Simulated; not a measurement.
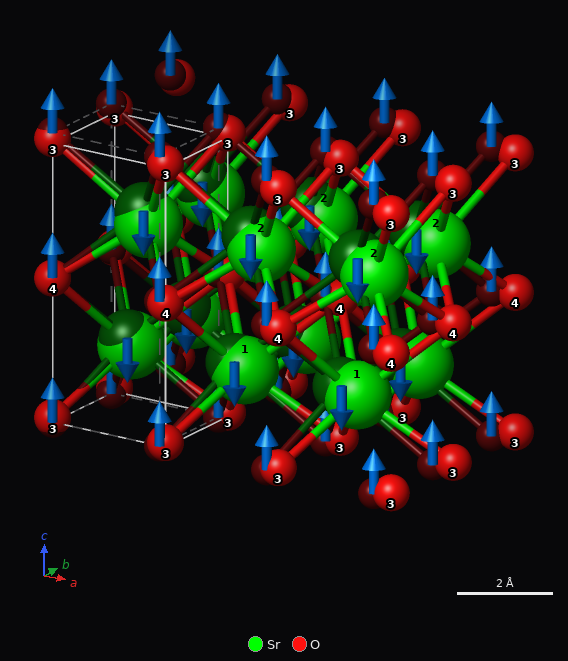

A symmetric starting cell of SrO, drawn pale, and a changed version of it, drawn solid. The blue arrows show how the atoms are displaced (without the part that the change of the cell carries along), magnified 10 times. Besides, the cell is strained by −3.6 % along c and +5.4 % across it (volume +7.1 %). The picture is a ball-and-stick view of the cell of the calculation, repeated 3 × 2 × 1 with one cell outlined, seen slightly off an axis.

These are results of DFT PBE, scalar-relativistic, plane waves, PAW, not measurements. Settings: plane-wave cutoff 420 eV; k-point mesh 9 × 9 × 6; occupations gaussian; smearing width 0.02 eV; no spin polarisation.

How are the atoms displaced, and what does the calculation give?

Atoms are displaced by 0.10 Å relative to the cell: O4 0.10 Å along +c, Sr1 0.10 Å along −c. No relaxation follows. The starting cell wasn't computed here and needn't be at equilibrium, so the pressure needn't be due to the change alone. Near-neighbour distances before and after: O–Sr 2.574 → 2.526 to 2.745 Å. The space group (tolerance 0.01 Å) goes from P6_3/mmc (No. 194) to P6_3mc (No. 186). The pressure is −2.4 GPa (not all of it need come from the change, since the unchanged cell can be under pressure at this level too). The principal stresses (compression positive) are 6.6 GPa along c and −6.9 GPa across it. The largest forces, 0.31 eV/Å, act on Sr1, Sr2, O3 and O4; on Sr1 it points along +c. The forces point straight back along the displacements (cosine −1.00).

Time and hardware: the PBE single point behind this (4 atoms in its input) needed 2.3 s of wall time on one thread (processor not recorded). The command was `dft run input.yaml --threads 1 --pin off --max-ram 1331MiB --backend cpu --events-out ev --progress --plain --runs-dir out`. The program was a development build.
